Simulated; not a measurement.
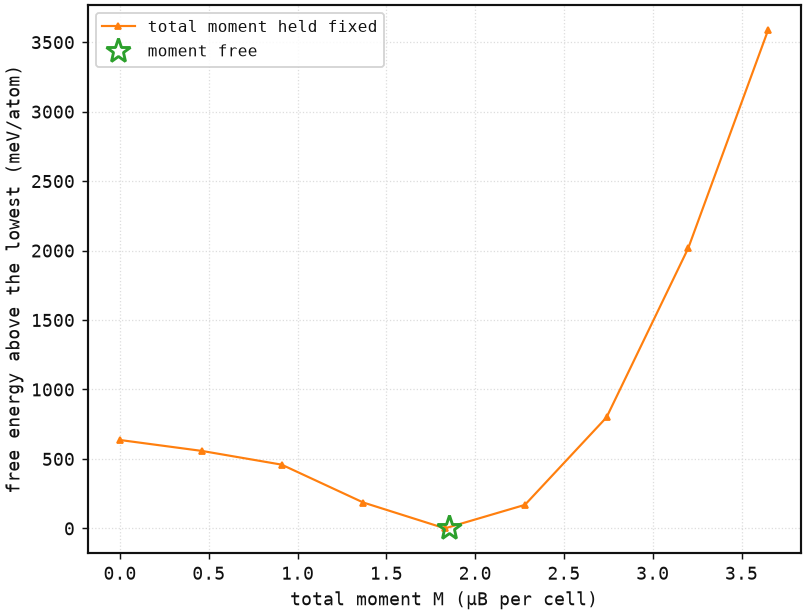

Fixed-spin-moment scan.
The run: Co (Fm-3m, 1 atom in the cell), by the program, DFT, r2SCAN, PAW, plane waves, scalar-relativistic; cutoff 500 eV, 14×14×14 k-mesh, Gaussian smearing of 0.1 eV, collinear spins.

**What does the curve say about the magnetic state?**

Among the held moments the energy is lowest at M = 1.8 μB. The best free run ends at M = 1.9 μB, at or below every held value. Antiparallel orders weren't tried, and these are the states found from these starts; lower ones may exist.

**How far does the point at M = 0 lie above the minimum?**

About 640 meV/atom. That run is non-magnetic, so this is the energy of forming the moments.

Run times: 11 timed runs behind this needed 1.3 to 13 s of wall time each (median 3.1 s), on 2 threads (processor not recorded). The program was a development build.
